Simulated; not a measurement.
Consider TlPd3.

Space group P4/mmm; the calculation finds a residual pressure of about 3 GPa at this fixed cell. Spin-orbit coupling, left out here, splits and shifts the levels of such heavy elements, by tenths of an eV up to several eV. The cell comes from a database of computed structures, not from a measurement.

```cif
data_structure
_symmetry_space_group_name_H-M 'P 1'
_symmetry_Int_Tables_number 1
_cell_length_a 4.0477
_cell_length_b 4.0477
_cell_length_c 4.0654
_cell_angle_alpha 90.000
_cell_angle_beta 90.000
_cell_angle_gamma 90.000
_cell_volume 66.61
loop_
_atom_site_label
_atom_site_type_symbol
_atom_site_fract_x
_atom_site_fract_y
_atom_site_fract_z
_atom_site_occupancy
Tl1 Tl 0.00000 0.00000 0.00000 1
Pd1 Pd 0.50000 0.50000 0.00000 1
Pd2 Pd 0.50000 0.00000 0.50000 1
Pd3 Pd 0.00000 0.50000 0.50000 1
```

Theory: DFT PBE, scalar-relativistic, plane waves, PAW.

Question: Which states lie at the band edges, or at the Fermi level if it is a metal?

Answer: The calculation finds no gap at the Fermi level.
The states at the Fermi level: Pd 4d (85 %) and Tl 6p (10 %) by Löwdin projection on a minimal orbital set; in space Pd about 95 % and Tl little.

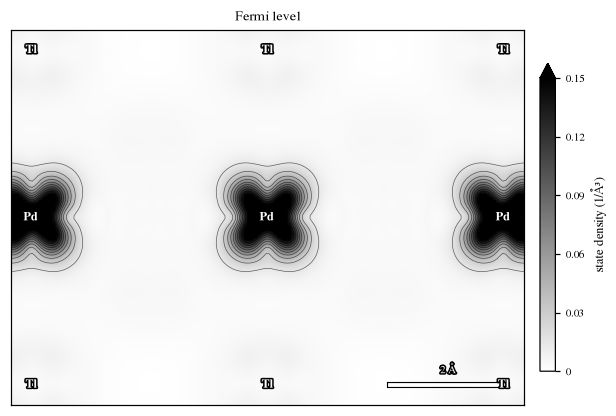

Computed densities of these states (window −0.25 to +0.25 eV about the Fermi level) on the (011) plane of the conventional cell.

Core electrons are frozen (PAW), so the fields are smoothed inside the atomic spheres.

Cost of the run: 17 s on 1 thread of Arm Neoverse N1, with other jobs on the host, peak memory 0.41 GiB.
